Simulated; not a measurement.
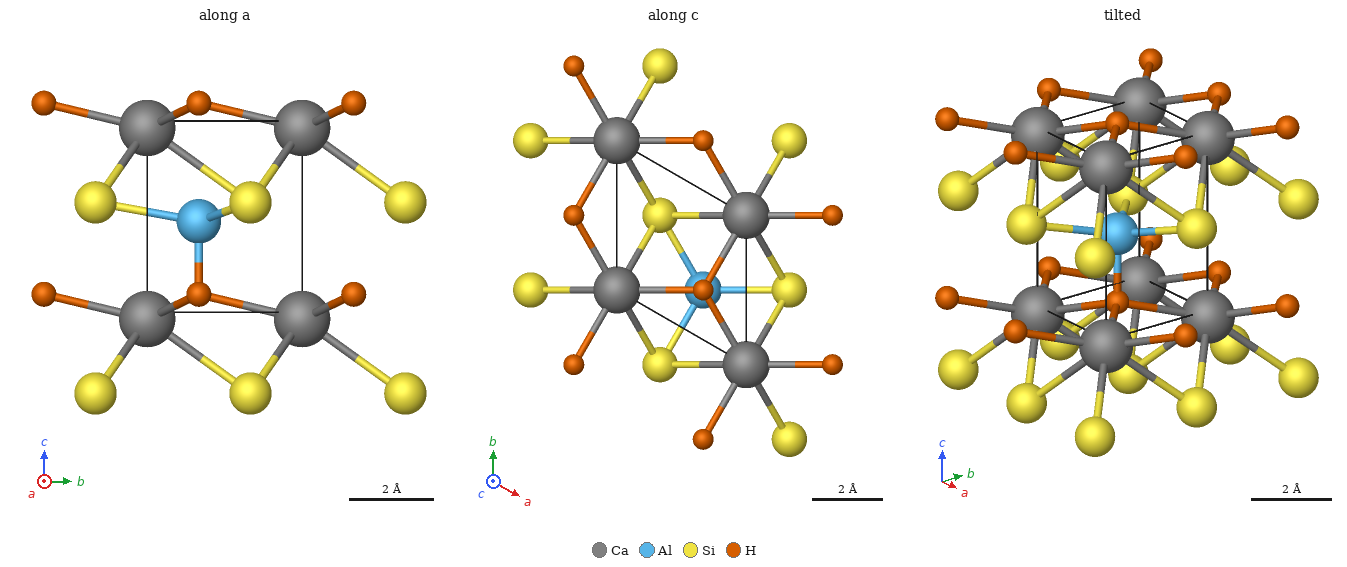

A ball-and-stick rendering, viewed along the a axis, along the c axis and slightly off an axis. Atoms at the boundary of the conventional unit cell (the box) are drawn once for each face, edge or corner they touch. Some atoms of the next cells are drawn as well. Cell: a = 4.298 Å, b = 4.298 Å, c = 4.592 Å, α = 90.00°, β = 90.00°, γ = 120.00°.

State composition, symmetry and coordination.

The solid is CaAlSiH. Space group: P3m1 (No. 156). Lattice: primitive hexagonal. One cell contains 1 Ca, 1 Al, 1 Si, 1 H, 4 atoms in all. With all contacts inside bonding distance counted, the coordination numbers are Ca 6, Al 4, Si 6 and H 4.

It derives from a structure listed in the Materials Project. The cell was then strained or its atoms displaced on purpose. An electronic-structure calculation with the program was run on it.

At this level of theory the cell isn't at rest (force components up to 0.7 eV/Å), so its distances can differ from those at equilibrium, the more so the softer the solid.

The PBE single point behind this (4 atoms in its input) took 28 s on one thread (processor not recorded). The command was `dft run input.yaml --threads 1 --pin off --max-ram 1331MiB --backend cpu --events-out ev --progress --plain --runs-dir out`. The program was a development build.
